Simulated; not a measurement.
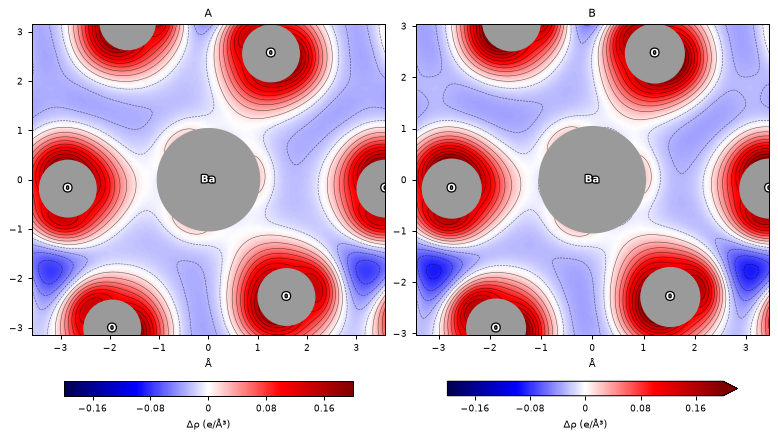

Ba2LaTaO6: deformation density on the (001) plane of the conventional cell at two volumes, with the same fractional coordinates and one colour scale. Grey discs cover the cores.

Space group R-3. The cell comes from a database of computed structures, not from a measurement.

Method: DFT PBE, scalar-relativistic, plane waves, PAW.

Which panel is the larger cell, by how much, and what changes?

Answer. A is the larger cell: A has 112 % of the volume of B. From B to A, Ba–O goes from 2.75 to 2.86 Å, and Δρ at its midpoint from +0.008 to +0.007 e/Å³. The pressure is −1 GPa in B and −12 GPa in A. Bader charges in B: Ba +1.54, La +2.03, Ta +2.88 and O −1.33 e; in A: Ba +1.57, La +2.05, Ta +2.83 and O −1.34 e. The rearranged charge is 0.30 e an atom in B and 0.30 e in A. The scaled cell isn't relaxed: forces reach 0.7 eV/Å.

Run times: 39 s (base cell) and 39 s (scaled cell), on 2 threads of Arm Neoverse V2, on a shared host.
